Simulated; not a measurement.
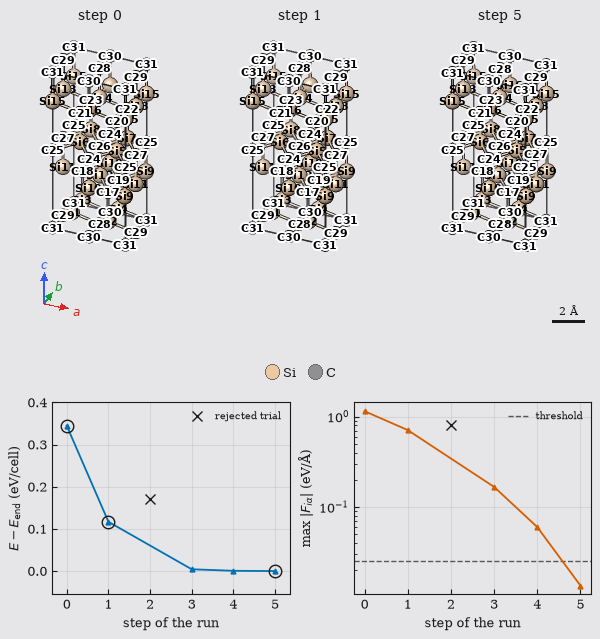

Frames of a relaxation of a defect cell of composition Si$_{16}$C$_{15}$ (cell charge −1), marked on the history of the run. The picture is a ball-and-stick view of the cell of the calculation, seen slightly off an axis.

Case: C vacancy (site b), charge -1, atoms relaxed at the host's cell.

Level of theory: DFT r2SCAN, scalar-relativistic, plane waves, PAW. (plane-wave cutoff 500 eV; k-point mesh 2 × 2 × 2; occupations gaussian; smearing width 0.01 eV; collinear spin; atoms relaxed in a fixed cell; force threshold 0.025 eV/Å; at most 45 steps)

What happens along the run?

After 4 accepted moves (5 points after the start) the energy has fallen by 0.345 eV per cell of the calculation. The largest force component goes from 1.1 to 0.013 eV/Å. The line search rejected the trial step at point 2 of the run, counted from 0. Si12 moves most: 0.13 Å along [−2 −1 0]. Largest moves by element: Si 0.13 Å, C 0.04 Å. The cell doesn't change. Near-neighbour distances that change, for instance: Si9–C19 1.848 → 1.929 Å, Si12–C17 1.865 → 1.928 Å, Si11–C17 1.872 → 1.929 Å, Si1–C29 1.864 → 1.910 Å. Among the angles between lasting bonds that change: Si9–C18–Si11 106.9° → 112.9°, C17–Si11–C18 111.5° → 106.6°, C18–Si9–C19 110.9° → 106.6°. The program noted that the starting moments weren't kept. Cost: 74 s on 8 threads of Intel(R) Xeon(R) Platinum 8488C (Sapphire Rapids) (shared host), peak memory 2.5 GiB. From step 0 to 1: Si12 moves most (0.06 Å), energy −0.228 eV per cell of the calculation. From step 1 to 5: Si12 moves most (0.07 Å), energy −0.117 eV per cell of the calculation.

Limits of the set-up: the k-point mesh may be coarse for a cell with partly filled bands; the periodic images lie only 6.2 Å apart, so the values are limited by the cell's size; the cell is charged, on a uniform background, and energies carry no finite-size correction.
